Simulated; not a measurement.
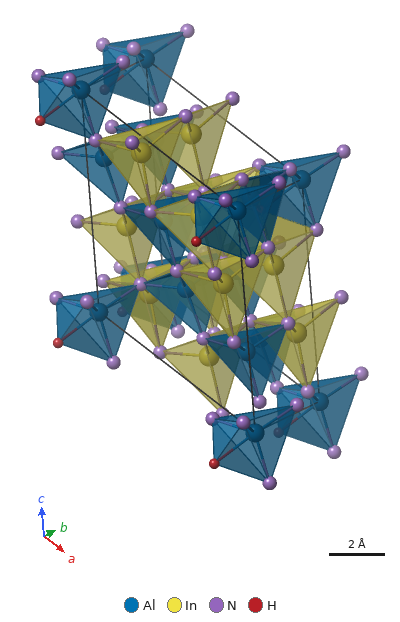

The input geometry (polyhedral view of the cell of the calculation, seen slightly off an axis; polyhedra are completed across the faces of the cell). An atom can appear more than once, as a periodic image.

# Geometry relaxation of Al₁₀In₁₀HN₂₀ (charge +1) (part 1 of 4)

System: Al₁₀In₁₀HN₂₀ (defect cell, 41 atoms in the cell, total charge +1).
Method: DFT PBE, scalar-relativistic, plane waves, PAW, no spin polarisation.

The structure derives from a Materials Project entry. It belongs to a series of runs on one base structure; here: H interstitial, charge +1, atoms relaxed at the host's cell.

Output
```
Engine: dft, aarch64-unknown-linux-gnu
Pseudopotentials: kind: paw
Pseudopotential: Al, paw, valence charge 3, recommended cutoff 420 eV (normal), Al.paw
Pseudopotential: In, paw, valence charge 13, recommended cutoff 420 eV (normal), In.paw
Pseudopotential: N, paw, valence charge 5, recommended cutoff 420 eV (normal), N.paw
Pseudopotential: H, paw, valence charge 1, recommended cutoff 420 eV (normal), H.paw
Functional definition: PBE
  parameter kappa = 0.804
  parameter beta = 0.06672455060314922
  exchange = pbe_x(kappa = kappa, mu = beta*pi^2/3)
  correlation = pbe_c(beta = beta)
Crystal: 41 atoms, lattice volume = 522.050 Å³
Basis set: ecut = 420 eV, 10231 PW (Γ), exchange–correlation on 120×120×120 points (8 copies of the dense FFT grid, shifted against one another)
Bands: 171, of which v1, the nominal top of the filled ones, is band 130 counted from 1 (129 counted from 0)
Symmetry: 1 space group operations
Space group: P1 (ITA 1), of the structure as read, at distance tolerance 8.1e-5 Å
k-points: 4 of 8 (time reversal used)
Non-local potential: Al, projectors of the file, l = 0: 2, l = 1: 2, l = 2: 1
Non-local potential: In, projectors of the file, l = 0: 2, l = 1: 2, l = 2: 2, l = 3: 2
Non-local potential: N, projectors of the file, l = 0: 2, l = 1: 2, l = 2: 1
Non-local potential: H, projectors of the file, l = 0: 2, l = 1: 1
PAW form: soft (Blöchl's): semilocal exchange-correlation on the pseudo side does not see the compensation charge
PAW one-centre angular grid: Al, 110 points (default); XC on 64 Gauss nodes
PAW one-centre angular grid: In, 590 points (default); XC on 64 Gauss nodes
PAW one-centre angular grid: N, 110 points (default); XC on 64 Gauss nodes
PAW one-centre angular grid: H, 110 points (default); XC on 64 Gauss nodes
Initial density: superposition of atomic densities (neutral atoms scaled as one to the charged cell's electrons: chi_scale 0, normalization atom), corrected by the library's trained network
Initial wavefunctions: pseudopotential atomic-orbital guess
Functional: x = pbe(κ = 0.804, μ = 0.2195149727645171), c = pbe(β = 0.06672455060314922)
SCF iter   1: F=—  HF=-69079.941493 eV  |F-HF|=—  |Δ(HF+E_count)|=         —  Δρ=1.34e-2  dr2=1.80e0  ethr=1.77e-3  ⟨swp⟩=6.0  Hψ=2719  notcnv=0  defer=58
preconditioner: auto → Resta (q_TF=auto, 2.429 Å⁻¹)  ε∞=4.2  [insulator: Δε(μ)=1.077 eV  Ē_g=14.580 eV  σ=0.010 eV  W_gap=1.00  n_scr=138 (ndim 8)  ℏωp=26.2 eV  f_vac=0.000  D(μ)=0.00/eV (n_scr^D=0)  ε∞_Penn≈4.2]
SCF iter   2: F=—  HF=-69079.557754 eV  |F-HF|=—  |Δ(HF+E_count)|=   3.84e-1  Δρ=6.35e-3  dr2=4.17e-1  ethr=6.92e-4  ⟨swp⟩=3.0  Hψ=875  notcnv=0  defer=141
SCF iter   3: F=—  HF=-69079.454198 eV  |F-HF|=—  |Δ(HF+E_count)|=   1.04e-1  Δρ=1.03e-3  dr2=6.63e-3  ethr=1.60e-4  ⟨swp⟩=3.0  Hψ=814  notcnv=0  defer=141
SCF iter   4: F=—  HF=-69079.453344 eV  |F-HF|=—  |Δ(HF+E_count)|=   8.54e-4  Δρ=3.20e-4  dr2=6.81e-4  ethr=2.55e-6  ⟨swp⟩=3.0  Hψ=1331  notcnv=0  defer=141
SCF iter   5: F=—  HF=-69079.453274 eV  |F-HF|=—  |Δ(HF+E_count)|=   7.00e-5  Δρ=6.74e-5  dr2=3.04e-5  ethr=2.62e-7  ⟨swp⟩=2.0  Hψ=783  notcnv=0  defer=141
SCF iter   6: F=-69079.453277 eV  HF=-69079.453277 eV  |F-HF|=2.49e-7  |Δ(HF+E_count)|=   3.25e-6  Δρ=1.80e-5  dr2=1.85e-6  ethr=6.01e-9  ⟨swp⟩=21.0  Hψ=7337  notcnv=0
SCF 1 converged in 6 iterations: F = -69079.453277 eV  dr2 = 1.85e-6
  greatest PAW one-centre occupation: 0.984 electrons in one spin orbital (limit 2), on the In atom at site 19 (counted from 0), in its partial waves of l = 2
relax step   1: F+E_penalty+E_count = -69079.45327714 eV  Δ(F+E_penalty+E_count) = +0.000e0 eV  max|allowed force component| = 8.697e-1 eV/Å  Δτ_max = 0.0000 Å  (6 SCF iters, dr2 threshold 1.56e-5 eV, accepted)
Initial density: handed on by an earlier stage of this run
Initial wavefunctions: those handed on with the density
iter 1 solved again at ethr=8.85e-5 eV; its pass at ethr=3.10e-3 eV (dr2=2.30e-1 eV) is discarded
SCF iter   1: F=—  HF=-69079.708173 eV  |F-HF|=—  |Δ(HF+E_count)|=         —  Δρ=5.84e-3  dr2=2.27e-1  ethr=8.85e-5  ⟨swp⟩=1.5  Hψ=1891  notcnv=0  defer=138
preconditioner: auto → Resta (q_TF=auto, 2.429 Å⁻¹)  ε∞=4.3  [insulator: Δε(μ)=0.955 eV  Ē_g=14.438 eV  σ=0.010 eV  W_gap=1.00  n_scr=138 (ndim 8)  ℏωp=26.2 eV  f_vac=0.000  D(μ)=0.00/eV (n_scr^D=0)  ε∞_Penn≈4.3]
SCF iter   2: F=—  HF=-69079.668894 eV  |F-HF|=—  |Δ(HF+E_count)|=   3.93e-2  Δρ=2.66e-3  dr2=5.08e-2  ethr=8.75e-5  ⟨swp⟩=2.0  Hψ=580  notcnv=0  defer=138
SCF iter   3: F=—  HF=-69079.658790 eV  |F-HF|=—  |Δ(HF+E_count)|=   1.01e-2  Δρ=4.28e-4  dr2=9.54e-4  ethr=1.95e-5  ⟨swp⟩=3.2  Hψ=838  notcnv=0  defer=138
SCF iter   4: F=—  HF=-69079.658843 eV  |F-HF|=—  |Δ(HF+E_count)|=   5.34e-5  Δρ=8.36e-5  dr2=4.66e-5  ethr=3.67e-7  ⟨swp⟩=2.0  Hψ=1312  notcnv=0  defer=138
iter 5 did not close the SCF: its close was put off for the readings that it lacked (scf_convergence_deferred on its scf_iter line)
SCF iter   5: F=-69079.658842 eV  HF=-69079.658842 eV  |F-HF|=1.39e-7  |Δ(HF+E_count)|=   1.44e-6  Δρ=2.20e-5  dr2=2.90e-6  ethr=1.79e-8  ⟨swp⟩=2.0  Hψ=1059  notcnv=0  defer=138
SCF iter   6: F=-69079.658843 eV  HF=-69079.658843 eV  |F-HF|=1.34e-8  |Δ(HF+E_count)|=   8.32e-7  Δρ=5.17e-6  dr2=1.89e-7  ethr=1.11e-9  ⟨swp⟩=16.8  Hψ=5494  notcnv=0
SCF 2 converged in 6 iterations: F = -69079.658843 eV  dr2 = 1.89e-7
relax step   2: F+E_penalty+E_count = -69079.65884253 eV  Δ(F+E_penalty+E_count) = -2.056e-1 eV  max|allowed force component| = 7.676e-1 eV/Å  Δτ_max = 0.1261 Å  (6 SCF iters, dr2 threshold 4.73e-5 eV, accepted)
[... from here on the SCF iterations and repeated set-up lines of each step are left out, up to the last step ...]
SCF 3 converged in 6 iterations: F = -69079.982432 eV  dr2 = 1.55e-7
relax step   3: F+E_penalty+E_count = -69079.98243221 eV  Δ(F+E_penalty+E_count) = -3.236e-1 eV  max|allowed force component| = 1.754e0 eV/Å  Δτ_max = 0.1951 Å  (6 SCF iters, dr2 threshold 3.68e-5 eV, accepted)
SCF 4 converged in 6 iterations: F = -69080.606667 eV  dr2 = 9.72e-8
relax step   4: F+E_penalty+E_count = -69080.60666741 eV  Δ(F+E_penalty+E_count) = -6.242e-1 eV  max|allowed force component| = 3.047e0 eV/Å  Δτ_max = 0.1951 Å  (6 SCF iters, dr2 threshold 1.00e-4 eV, accepted)
SCF 5 converged in 6 iterations: F = -69081.458004 eV  dr2 = 5.35e-8
relax step   5: F+E_penalty+E_count = -69081.45800425 eV  Δ(F+E_penalty+E_count) = -8.513e-1 eV  max|allowed force component| = 2.890e0 eV/Å  Δτ_max = 0.1950 Å  (6 SCF iters, dr2 threshold 1.00e-4 eV, accepted)
SCF 6 converged in 6 iterations: F = -69081.403910 eV  dr2 = 3.52e-7
relax step   6: F+E_penalty+E_count = -69081.40391003 eV  Δ(F+E_penalty+E_count) = +5.409e-2 eV  max|allowed force component| = 7.143e0 eV/Å  Δτ_max = 0.1981 Å  (6 SCF iters, dr2 threshold 1.00e-4 eV, rejected (line search))
SCF 7 converged in 7 iterations: F = -69081.699011 eV  dr2 = 1.22e-8
relax step   7: F+E_penalty+E_count = -69081.69901091 eV  Δ(F+E_penalty+E_count) = -2.410e-1 eV  max|allowed force component| = 1.750e0 eV/Å  Δτ_max = 0.0963 Å  (7 SCF iters, accepted)
SCF 8 converged in 6 iterations: F = -69081.812987 eV  dr2 = 2.94e-8
relax step   8: F+E_penalty+E_count = -69081.81298660 eV  Δ(F+E_penalty+E_count) = -1.140e-1 eV  max|allowed force component| = 1.120e0 eV/Å  Δτ_max = 0.1000 Å  (6 SCF iters, dr2 threshold 1.00e-4 eV, accepted)
SCF 9 converged in 6 iterations: F = -69081.889912 eV  dr2 = 5.38e-8
relax step   9: F+E_penalty+E_count = -69081.88991166 eV  Δ(F+E_penalty+E_count) = -7.693e-2 eV  max|allowed force component| = 5.721e-1 eV/Å  Δτ_max = 0.1478 Å  (6 SCF iters, dr2 threshold 1.00e-4 eV, accepted)
SCF 10 converged in 6 iterations: F = -69081.948822 eV  dr2 = 5.50e-8
relax step  10: F+E_penalty+E_count = -69081.94882194 eV  Δ(F+E_penalty+E_count) = -5.891e-2 eV  max|allowed force component| = 3.361e-1 eV/Å  Δτ_max = 0.2000 Å  (6 SCF iters, dr2 threshold 8.54e-5 eV, accepted)
SCF 11 converged in 6 iterations: F = -69082.034376 eV  dr2 = 2.94e-8
relax step  11: F+E_penalty+E_count = -69082.03437601 eV  Δ(F+E_penalty+E_count) = -8.555e-2 eV  max|allowed force component| = 1.052e0 eV/Å  Δτ_max = 0.1981 Å  (6 SCF iters, dr2 threshold 2.95e-5 eV, accepted)
SCF 12 converged in 6 iterations: F = -69082.137105 eV  dr2 = 3.78e-8
relax step  12: F+E_penalty+E_count = -69082.13710529 eV  Δ(F+E_penalty+E_count) = -1.027e-1 eV  max|allowed force component| = 1.202e0 eV/Å  Δτ_max = 0.1955 Å  (6 SCF iters, dr2 threshold 1.00e-4 eV, accepted)
SCF 13 converged in 6 iterations: F = -69082.259072 eV  dr2 = 1.53e-7
relax step  13: F+E_penalty+E_count = -69082.25907213 eV  Δ(F+E_penalty+E_count) = -1.220e-1 eV  max|allowed force component| = 6.023e-1 eV/Å  Δτ_max = 0.2000 Å  (6 SCF iters, dr2 threshold 1.00e-4 eV, accepted)
SCF 14 converged in 6 iterations: F = -69082.287091 eV  dr2 = 3.19e-8
relax step  14: F+E_penalty+E_count = -69082.28709109 eV  Δ(F+E_penalty+E_count) = -2.802e-2 eV  max|allowed force component| = 5.561e-1 eV/Å  Δτ_max = 0.1951 Å  (6 SCF iters, dr2 threshold 9.10e-5 eV, accepted)
SCF 15 converged in 6 iterations: F = -69082.287740 eV  dr2 = 1.37e-7
relax step  15: F+E_penalty+E_count = -69082.28774031 eV  Δ(F+E_penalty+E_count) = -6.492e-4 eV  max|allowed force component| = 4.209e-1 eV/Å  Δτ_max = 0.1683 Å  (6 SCF iters, dr2 threshold 7.76e-5 eV, accepted)
SCF 16 converged in 6 iterations: F = -69082.312420 eV  dr2 = 5.45e-8
relax step  16: F+E_penalty+E_count = -69082.31241989 eV  Δ(F+E_penalty+E_count) = -2.468e-2 eV  max|allowed force component| = 1.243e-1 eV/Å  Δτ_max = 0.0917 Å  (6 SCF iters, dr2 threshold 1.00e-4 eV, accepted)
SCF 17 converged in 6 iterations: F = -69082.315292 eV  dr2 = 6.74e-9
relax step  17: F+E_penalty+E_count = -69082.31529208 eV  Δ(F+E_penalty+E_count) = -2.872e-3 eV  max|allowed force component| = 4.216e-2 eV/Å  Δτ_max = 0.0288 Å  (6 SCF iters, dr2 threshold 1.35e-6 eV, accepted)
SCF iter   1: F=—  HF=-69082.315177 eV  |F-HF|=—  |Δ(HF+E_count)|=         —  Δρ=1.81e-4  dr2=1.31e-4  ethr=4.56e-7  ⟨swp⟩=2.5  Hψ=1364  notcnv=0  defer=142
SCF iter   2: F=—  HF=-69082.315152 eV  |F-HF|=—  |Δ(HF+E_count)|=   2.52e-5  Δρ=8.95e-5  dr2=3.29e-5  ethr=5.04e-8  ⟨swp⟩=2.0  Hψ=1030  notcnv=0  defer=142
SCF iter   3: F=—  HF=-69082.315427 eV  |F-HF|=—  |Δ(HF+E_count)|=   2.75e-4  Δρ=1.36e-5  dr2=1.05e-6  ethr=1.27e-8  ⟨swp⟩=2.0  Hψ=1053  notcnv=0  defer=142
iter 4 did not close the SCF: its close was put off for the readings that it lacked (scf_convergence_deferred on its scf_iter line)
SCF iter   4: F=-69082.315427 eV  HF=-69082.315427 eV  |F-HF|=3.63e-8  |Δ(HF+E_count)|=   1.11e-7  Δρ=3.17e-6  dr2=9.53e-8  ethr=4.04e-10  ⟨swp⟩=2.0  Hψ=1062  notcnv=0  defer=142
iter 5 did not close the SCF: its close was put off for the readings that it lacked (scf_convergence_deferred on its scf_iter line)
SCF iter   5: F=-69082.315427 eV  HF=-69082.315427 eV  |F-HF|=2.20e-9  |Δ(HF+E_count)|=   8.80e-9  Δρ=8.77e-7  dr2=5.97e-9  ethr=3.67e-11  ⟨swp⟩=2.0  Hψ=1062  notcnv=0  defer=142
SCF iter   6: F=-69082.315427 eV  HF=-69082.315427 eV  |F-HF|=8.73e-11  |Δ(HF+E_count)|=  4.37e-11  Δρ=2.50e-7  dr2=3.39e-10  ethr=2.30e-12  ⟨swp⟩=12.0  Hψ=4483  notcnv=0
SCF 18 converged in 6 iterations: F = -69082.315427 eV  dr2 = 3.39e-10
relax step  18: F+E_penalty+E_count = -69082.31542681 eV  Δ(F+E_penalty+E_count) = -1.347e-4 eV  max|allowed force component| = 4.346e-3 eV/Å  Δτ_max = 0.0041 Å  (6 SCF iters, accepted)
```

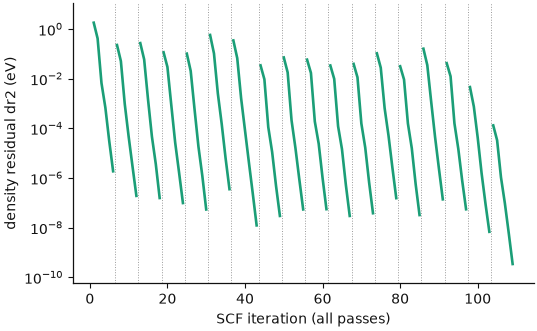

Convergence of the self-consistent field: density residual dr2 against the SCF iteration. The dotted lines part the SCF passes of the relaxation: geometry steps, rejected trials and re-solves on a re-selected basis. The 18 passes take 6 to 7 iterations each, 109 in all.

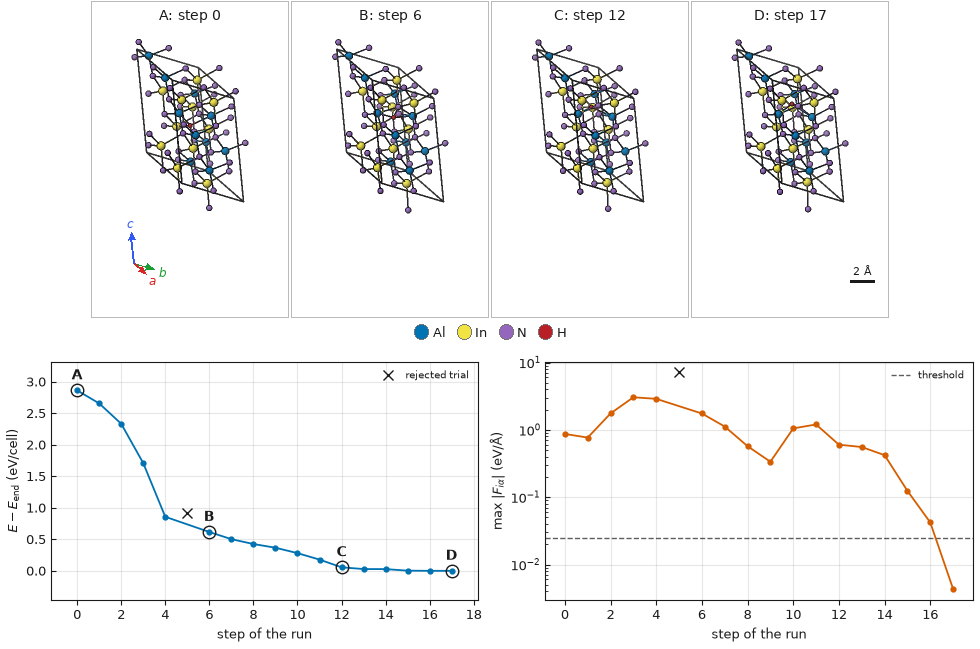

Frames of the relaxation (ball-and-stick view of the cell of the calculation (origin shifted), with bonded neighbours outside it, seen slightly off an axis) above the curves, on which the letters mark them (the first geometry is step 0 here and step 1 in the log).

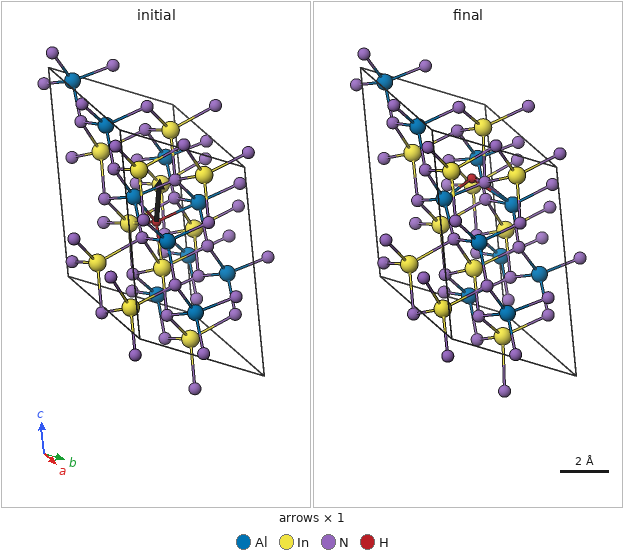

Before (left) and after (right) the relaxation, at one scale (ball-and-stick view of the cell of the calculation (origin shifted), with bonded neighbours outside it, seen slightly off an axis). The black arrows give the displacements, at true length. Over 17 geometry steps the energy falls by 2.862 eV per cell of the calculation. The largest force component goes from 0.87 to 0.0043 eV/Å. The line search rejected the trial step at point 5 (counted from 0) and went back. H41 moves most: 1.83 Å. By element the largest moves are H 1.83 Å, N 0.19 Å, Al 0.15 Å, In 0.12 Å. The lattice vectors keep their values. Among the contacts that change: In17–H41 2.056 → 3.853 Å, N25–H41 2.138 → 1.045 Å, In11–H41 2.054 → 2.858 Å, In20–N25 2.177 → 2.395 Å. New near contacts form: N25–H41 (2.14 → 1.05 Å). Among the angles that change: N35–Al5–H41 173.6° → 116.2°, N38–Al9–H41 173.6° → 120.6°, N34–Al9–H41 74.4° → 124.2°. (Atoms are counted from 1 in the order of the input.)

```
SCF converged after 6 iterations
Free energy (F): -69082.315427 eV
Harris-Foulkes:  -69082.315427 eV  (|F-HF|=8.73e-11)
Internal energy: -69082.315427 eV  (E = F + TS)
E sigma→0 (E₀):  -69082.315427 eV
Fermi energy:    9.424996 eV
--- Per-component energies (eV) ---
  E_band       = 61.593471
  E_kinetic    = 5311.138908
  E_local      = -15880.247298  (includes V_loc(G=0)·N_el)
  E_nonlocal   = 4699.142825
  E_hartree    = 6123.086531
  E_xc         = -3756.865485
  E_vxc        = -2818.645190  (∫ρ·V_xc dr)
  E_paw        = -48797.472804  (= ΣΔE_a)
  E_vpaw       = -3495.969850  (= ΣTr[D̂ρ^β])
  E_aug_tail   = 0.000896  (compensation charges beyond the density's cutoff)
  E_ewald      = -16781.099001
  E_smearing   = -0.000000  (= −TS)
  E_closure    = 0.000000  (closes the sum)
  E_deformation_potential = 16.958686  (in the stress; not in F)
  Σ components = -69082.315427   (vs F -69082.315427, Δ=0.00e0)
--- Forces (eV/Å), atoms counted from 1 ---
  atom   1  Al    -0.00007846     0.00138588    -0.00041878
  atom   2  Al     0.00029186     0.00034633    -0.00051742
  atom   3  Al     0.00113316    -0.00113469    -0.00060428
  atom   4  Al     0.00109667    -0.00002658     0.00008464
  atom   5  Al    -0.00422923    -0.00249468     0.00321150
  atom   6  Al    -0.00038814    -0.00086070     0.00023107
  atom   7  Al    -0.00114779    -0.00056010    -0.00026182
  atom   8  Al     0.00074923     0.00134863     0.00095238
  atom   9  Al     0.00281021    -0.00216159    -0.00288907
  atom  10  Al    -0.00045784    -0.00087449     0.00106332
  atom  11  In     0.00050402    -0.00107936    -0.00007331
  atom  12  In     0.00079777    -0.00039421    -0.00032203
  atom  13  In     0.00168922     0.00434619     0.00036399
  atom  14  In     0.00102012     0.00000613     0.00077305
  atom  15  In     0.00058856    -0.00014709    -0.00053390
  atom  16  In    -0.00205220    -0.00039906     0.00096169
  atom  17  In     0.00046406     0.00153885     0.00086731
  atom  18  In    -0.00079075     0.00027098     0.00007415
  atom  19  In    -0.00073532    -0.00028699     0.00147521
  atom  20  In    -0.00039119     0.00041163    -0.00027786
  atom  21  N      0.00020697    -0.00034650     0.00003650
  atom  22  N     -0.00026609    -0.00050582    -0.00070339
  atom  23  N      0.00050233     0.00019701    -0.00032754
  atom  24  N     -0.00008122     0.00076259    -0.00035924
  atom  25  N     -0.00041869     0.00049365    -0.00325581
  atom  26  N     -0.00108287    -0.00054851     0.00071264
  atom  27  N     -0.00015002    -0.00021174    -0.00032273
  atom  28  N      0.00047151    -0.00002628    -0.00019519
  atom  29  N      0.00073905     0.00092537     0.00014921
  atom  30  N     -0.00093438     0.00156258    -0.00056489
  atom  31  N      0.00043381    -0.00020354     0.00039835
  atom  32  N      0.00022995     0.00015518     0.00027297
  atom  33  N      0.00043140     0.00034250    -0.00002265
  atom  34  N     -0.00009317    -0.00019046     0.00068963
  atom  35  N      0.00006360     0.00025081    -0.00030831
  atom  36  N     -0.00103461     0.00029536     0.00020179
  atom  37  N      0.00006104    -0.00067293    -0.00117340
  atom  38  N     -0.00101503    -0.00033472     0.00041682
  atom  39  N      0.00051474     0.00011833    -0.00015839
  atom  40  N     -0.00014973     0.00091552     0.00005761
  atom  41  H      0.00070588    -0.00221423     0.00029983
  max |Σ_I F_I| component: 8.44e-6 eV/Å
--- Charged-cell corrections in eV (Makov–Payne, q = +1.000 e, ε = [11.128, 11.128, 11.471]) ---
  F (periodic)     = -69082.315427  (uncorrected; the corrections below are reported, never added to it)
  E_corr1          = +0.229580  (monopole, q²α_M/2ε̄L, of the cell on which ε is isotropic)
  F Makov-Payne    = -69082.085847  (F + E_corr1; no measured alignment; for a localised charge, not one spread in a band: unchecked)
  no potential alignment in this run, which stands beside a crystal: run the host's input off dft write-host-input, and read the two finished runs by dft place-levels (neither reads a slab, a wire or a sheet, whose cell leaves a vacuum)
--- Band table (eV) ---
```

Time and hardware: the PBE relaxation behind this (41 atoms in its input) took 6.3 min on 4 threads of Arm Neoverse V1, with a peak memory of 1.9 GiB. Launch command: `dft run input.yaml --threads 4 --pin off --max-ram 10240MiB --backend cpu --events-out ev --progress --plain --runs-dir out`. The machine was shared, and the program was a development build.
